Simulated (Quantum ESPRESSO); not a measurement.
# CaMn2P2 (P-3m1) in Quantum ESPRESSO: single point with PBE

Aim: the single point of CaMn2P2 with PBE.

All numbers are computed with Quantum ESPRESSO 7.5; they aren't measurements. Logs are shortened: lines on timing, memory, paths and dates and some standing lists are left out, and cuts for length are marked.

**Experimental background.**

“First-order transitions at the Neel temperatures of trigonal SrMn2P2 and CaMn2P2 single crystals containing corrugated-honeycomb Mn sublattices”, 2021, arxiv:2105.02394 reports, for a bulk crystal of CaMn2P2: band gap 0.088 ± 0.001 eV (from transport).

The runs below are set against these values where they give the same quantity.

**1. The crystal as given**

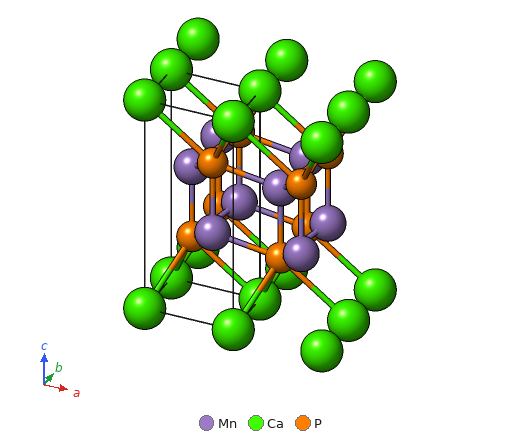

The structure, seen slightly off an axis (manganese light purple, calcium green, phosphorus orange).

The cell is a database's computed one.

**2. Single point, PBE, collinear spin, ferromagnetic start**

pw.in

```
&CONTROL
  calculation = 'scf'
  prefix = 'pwscf'
  outdir = './tmp'
  pseudo_dir = './pseudo'
  tprnfor = .true.
  tstress = .true.
  disk_io = 'nowf'
/
&SYSTEM
  ibrav = 0
  nat = 5
  ntyp = 3
  ecutwfc = 65
  ecutrho = 780
  nbnd = 37
  occupations = 'smearing'
  smearing = 'fd'
  degauss = 0.00367493
  nspin = 2
  starting_magnetization(1) = 0.3667
  starting_magnetization(2) = 0
  starting_magnetization(3) = 0
/
&ELECTRONS
  conv_thr = 1d-09
  electron_maxstep = 120
  mixing_beta = 0.3
/
ATOMIC_SPECIES
Mn    54.9380 mn_pbe_v1.5.uspp.F.UPF
Ca    40.0780 Ca_pbe_v1.uspp.F.UPF
P     30.9738 P.pbe-n-rrkjus_psl.1.0.0.UPF
CELL_PARAMETERS angstrom
   3.7945547274    0.0000000000    0.0000000000
  -1.8972773637    3.2861807900    0.0000000000
   0.0000000000    0.0000000000    6.7817440000
ATOMIC_POSITIONS crystal
Mn     0.6666666667    0.3333333333    0.3833500000
Mn     0.3333333333    0.6666666667    0.6166500000
Ca     0.0000000000    0.0000000000    0.0000000000
P      0.3333333333    0.6666666667    0.2819950000
P      0.6666666667    0.3333333333    0.7180050000
K_POINTS automatic
8 8 4 0 0 0
```

Potentials or basis: SSSP 1.3 efficiency PBE.

Started as:

```bash
> OMP_NUM_THREADS=1 pw.x -in pw.in > pw.out
```

pw.out:

```text
This program is part of the open-source Quantum ESPRESSO suite
     for quantum simulation of materials; please cite
         "P. Giannozzi et al., J. Phys.:Condens. Matter 21 395502 (2009);
         "P. Giannozzi et al., J. Phys.:Condens. Matter 29 465901 (2017);
         "P. Giannozzi et al., J. Chem. Phys. 152 154105 (2020);
     in publications or presentations arising from this work. More details at

     Message from routine setup:
     using ibrav=0 with symmetry is DISCOURAGED, use correct ibrav instead

     G-vector sticks info
     --------------------
     sticks:   dense  smooth     PW     G-vecs:    dense   smooth      PW
     Sum        2749     925    265               209909    40469    6299

     Using Slab Decomposition

     bravais-lattice index     =            0
     lattice parameter (alat)  =       7.1707  a.u.
     unit-cell volume          =     570.6769 (a.u.)^3
     number of atoms/cell      =            5
     number of atomic types    =            3
     number of electrons       =        50.00
     number of Kohn-Sham states=           37
     kinetic-energy cutoff     =      65.0000  Ry
     charge density cutoff     =     780.0000  Ry
     scf convergence threshold =      1.0E-09
     mixing beta               =       0.3000
     number of iterations used =            8  plain     mixing
     Exchange-correlation= PBE
                           (   1   4   3   4   0   0   0)

     celldm(1)=   7.170669  celldm(2)=   0.000000  celldm(3)=   0.000000
     celldm(4)=   0.000000  celldm(5)=   0.000000  celldm(6)=   0.000000

     crystal axes: (cart. coord. in units of alat)
               a(1) = (   1.000000   0.000000   0.000000 )
               a(2) = (  -0.500000   0.866025   0.000000 )
               a(3) = (   0.000000   0.000000   1.787231 )

     reciprocal axes: (cart. coord. in units 2 pi/alat)
               b(1) = (  1.000000  0.577350 -0.000000 )
               b(2) = (  0.000000  1.154701  0.000000 )
               b(3) = (  0.000000 -0.000000  0.559525 )

     PseudoPot. # 1 for Mn read from file:
     mn_pbe_v1.5.uspp.F.UPF
     Pseudo is Ultrasoft + core correction, Zval = 15.0
     Generated by new atomic code, or converted to UPF format
     Using radial grid of  859 points,  6 beta functions with:
                l(1) =   0
                l(2) =   0
                l(3) =   1
                l(4) =   1
                l(5) =   2
                l(6) =   2
[... 109 lines left out ...]
     ethr =  1.00E-02,  avg # of iterations =  4.0

     total energy              =    -525.23206778 Ry
     estimated scf accuracy    <       1.64623533 Ry
[... 154 lines left out ...]
     iteration # 17     ecut=    65.00 Ry     beta= 0.30
     Davidson diagonalization with overlap
     ethr =  4.24E-12,  avg # of iterations =  3.7

     Magnetic moment per site  (integrated on atomic sphere of radius R)
     atom   1 (R=0.247)  charge= 12.8536  magn=  1.9014
     atom   2 (R=0.247)  charge= 12.8536  magn=  1.9014
     atom   3 (R=0.316)  charge=  8.3559  magn= -0.0015
     atom   4 (R=0.247)  charge=  2.6912  magn= -0.0806
     atom   5 (R=0.247)  charge=  2.6912  magn= -0.0806

     End of self-consistent calculation

 ------ SPIN UP ------------

          k = 0.0000 0.0000 0.0000 (  5031 PWs)   bands (ev):

   -69.1070 -69.0802 -37.9614 -37.9614 -37.8937 -37.8937 -37.7471 -37.6785
   -29.4249 -10.5198 -10.4176 -10.4176  -1.0065   0.3460   5.8181   7.0029
     7.0029   7.0969   7.3249   7.3249   9.0861   9.0861   9.7994  10.2536
    10.2536  12.4363  12.4363  13.0611  13.4439  13.7887  13.7887  14.6857
    14.6857  14.8610  15.4703  15.4703  15.7589
[... 99 lines left out ...]
   -69.0978 -69.0889 -37.9709 -37.9610 -37.9245 -37.8870 -37.7129 -37.6924
   -29.4089 -10.6056 -10.4724 -10.4592   0.4114   0.7812   5.5673   5.8709
     7.0940   7.6120   7.8513   8.0968   8.7648   8.9834   9.1468   9.5142
    10.1038  10.1350  10.2108  10.5287  11.4850  12.7242  13.9176  15.3619
    16.1180  16.1362  16.4698  16.6153  16.9307

          k = 0.0000-0.5774-0.2798 (  5060 PWs)   bands (ev):

   -69.0978 -69.0889 -37.9709 -37.9610 -37.9245 -37.8870 -37.7129 -37.6925
   -29.4089 -10.6054 -10.4725 -10.4592   0.3750   0.8332   5.4979   5.8021
     7.1393   7.6627   7.8852   8.0554   8.7386   9.0332   9.1661   9.4818
    10.1019  10.1170  10.1600  10.5966  12.0188  12.9349  13.3647  15.2757
    15.7197  15.7362  16.4750  16.6124  16.8512
[... 155 lines left out ...]
   -69.0978 -69.0889 -37.9731 -37.9572 -37.9265 -37.8866 -37.7130 -37.6923
   -29.4089 -10.5904 -10.4750 -10.4722   0.4251   0.7458   5.7483   6.0395
     7.0335   7.4175   7.8123   8.0320   8.6507   8.9543   9.1754   9.4905
     9.8046  10.0456  10.4795  10.7688  11.3560  12.5152  14.3649  15.1527
    15.8383  16.4928  16.6937  17.1565  17.3307

 ------ SPIN DOWN ----------

          k = 0.0000 0.0000 0.0000 (  5031 PWs)   bands (ev):

   -66.8347 -66.8054 -35.7428 -35.6674 -35.6455 -35.6455 -35.5698 -35.5698
   -29.4260 -10.5339 -10.4125 -10.4125  -0.9983   0.3431   5.8828   7.8486
     7.9195   7.9195   8.1102   8.1102  10.3645  10.3645  11.6655  11.9142
    11.9142  13.2457  13.5096  13.5096  14.2324  14.6180  14.6180  14.7480
    14.7480  14.9707  15.9553  15.9553  16.5689
[... 99 lines left out ...]
   -66.8246 -66.8149 -35.7358 -35.7231 -35.6562 -35.6050 -35.5739 -35.5625
   -29.4100 -10.6006 -10.4862 -10.4541   0.3898   0.7541   5.7857   6.1250
     7.7010   8.0455   8.2245   8.5612  10.0198  10.1090  10.6955  11.0514
    11.7233  11.7828  11.9834  12.0976  12.6934  13.8079  14.6222  15.9180
    16.3381  16.4784  16.5420  16.8425  17.1372

          k = 0.0000-0.5774-0.2798 (  5060 PWs)   bands (ev):

   -66.8246 -66.8149 -35.7358 -35.7231 -35.6562 -35.6050 -35.5739 -35.5625
   -29.4100 -10.6005 -10.4863 -10.4541   0.3519   0.8068   5.7511   5.9954
     7.8066   8.1028   8.3189   8.4643  10.0790  10.1567  10.6887  10.9155
    11.6836  11.7790  12.1358  12.1402  13.0248  14.0531  14.0851  15.8918
    15.9205  16.1246  16.4808  16.8705  17.3276
[... 155 lines left out ...]
   -66.8246 -66.8149 -35.7361 -35.7221 -35.6583 -35.6020 -35.5760 -35.5620
   -29.4100 -10.5855 -10.4864 -10.4696   0.4051   0.7183   6.0082   6.2915
     7.4895   7.8897   8.1957   8.3777   9.9005  10.2489  10.5199  11.0818
    11.6618  11.8581  12.0782  12.3641  12.5826  13.7431  14.9478  15.4715
    16.0966  16.5705  16.9507  17.4174  17.4787

     the Fermi energy is    11.0348 ev

!    total energy              =    -525.68974569 Ry
     estimated scf accuracy    <          5.9E-10 Ry
     smearing contrib. (-TS)   =      -0.00209220 Ry
     internal energy E=F+TS    =    -525.68765349 Ry

     The total energy is F=E-TS. E is the sum of the following terms:
     one-electron contribution =    -340.26428301 Ry
     hartree contribution      =     188.77489272 Ry
     xc contribution           =     -74.02715557 Ry
     ewald contribution        =    -300.17110763 Ry

     total magnetization       =     3.95 Bohr mag/cell
     absolute magnetization    =     4.48 Bohr mag/cell

     convergence has been achieved in  17 iterations

     Forces acting on atoms (cartesian axes, Ry/au):

     atom    1 type  1   force =     0.00000000    0.00000000    0.00121346
     atom    2 type  1   force =     0.00000000    0.00000000   -0.00121346
     atom    3 type  2   force =    -0.00000000    0.00000000    0.00000000
     atom    4 type  3   force =     0.00000000    0.00000000   -0.00015993
     atom    5 type  3   force =     0.00000000    0.00000000    0.00015993

     Total force =     0.001731     Total SCF correction =     0.000057

     Computing stress (Cartesian axis) and pressure

          total   stress  (Ry/bohr**3)                   (kbar)     P=       -2.11
  -0.00001000   0.00000000  -0.00000000           -1.47        0.00       -0.00
   0.00000000  -0.00001000  -0.00000000            0.00       -1.47       -0.00
  -0.00000000  -0.00000000  -0.00002297           -0.00       -0.00       -3.38

=------------------------------------------------------------------------------=
   JOB DONE.
=------------------------------------------------------------------------------=
```

Wall time 7.5 min (1 thread of Arm Neoverse V2, shared host); peak memory 0.97 GiB.

What came out:

- Free energy: -7152.3734 eV
- Pressure: -0.2 GPa
- Largest force: 0.031 eV/Å
- Band gap on the k mesh: none (metal or under the smearing width)
- Net moment: 3.95 μB per cell
- Absolute moment: 4.48 μB per cell
- Site moments: Mn +1.90; Ca -0.00; P -0.08 μB
- Valence electrons inside the program's atomic spheres: Mn 12.85; Ca 8.36; P 2.69

Forces in eV/Å, atoms in the order of the input:
```
Mn   0.000  0.000  0.031
Mn   0.000  0.000 -0.031
Ca   0.000  0.000  0.000
P    0.000  0.000 -0.004
P    0.000  0.000  0.004
```

Caveat: only a ferromagnetic start was run, and an antiferromagnetic order may lie lower in energy.

**3. Comparison with measurements**

Step 2. A measured gap of CaMn2P2 is 0.088 eV (from transport; “First-order transitions at the Neel temperatures of trigonal SrMn2P2 and CaMn2P2 single crystals containing corrugated-honeycomb Mn sublattices”, 2021, arxiv:2105.02394); the calculated 0.00 eV misses it by -0.09 eV. The value is that of PBE on a finite k mesh, which can miss the band edges, without temperature or zero-point motion. Semilocal functionals fall short of measured gaps as a rule. The run's magnetic order (collinear spin, ferromagnetic start) needn't be the measured crystal's. The cell is a database's relaxed one, not the measured one, which moves gaps too.
